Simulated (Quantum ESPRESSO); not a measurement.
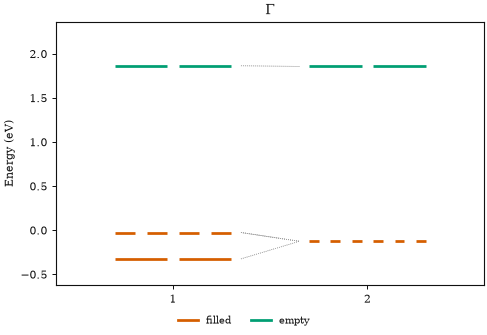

Levels at Γ, each bar one state with spin counted. Zero is the valence top without spin-orbit coupling, and the two sets are aligned on the mean of the six top valence states at Γ.

System: antifluorite-type K2Se, space group Fm-3m, 3 atoms in the primitive cell; cubic a = 7.727 Å. Run without spin-orbit coupling: LDA, GBRV 1.5 LDA, 6×6×6 k mesh, 612 eV cutoff, Fermi-Dirac smearing of 0.05 eV (Quantum ESPRESSO 7.5). Run with it: LDA, PseudoDojo 0.4 FR PBE standard, 3×3×3 k mesh, 1170 eV cutoff, Fermi-Dirac smearing of 0.05 eV (Quantum ESPRESSO 7.5). Neither carries moments.

Question: Which column includes spin-orbit coupling?

Answer: Column 1: it splits levels that are degenerate in column 2.

Question: How does spin-orbit coupling split the valence top at Γ?

Answer: The threefold valence top at Γ (six states with spin) splits into a fourfold level on top and a twofold one 0.30 eV below it, the split-off level.

Question: What happens to the direct gaps?

Answer: The vertical gap goes from 1.98 to 1.89 eV at Γ. A third of the splitting is 0.10 eV, which accounts for the change at Γ: the fourfold level rises by about that much.

The two runs use different potential files, which adds a little to the differences. LDA, GGA and most meta-GGA functionals understate gaps. with SOC: the k mesh is coarse, so the values aren't converged. with SOC: the potentials were made for another functional.

Wall-clock times with 3 atoms in the input: LDA single point, 26 s on 2 MPI ranks of Intel Xeon Platinum 8488C (Sapphire Rapids); LDA single point with spin-orbit coupling, 86 s on one thread of Arm Neoverse V1. Launch command of the longer: `OMP_NUM_THREADS=1 pw.x -in pw.in > pw.out`. This isn't a like-for-like benchmark. The hosts were shared with other jobs.
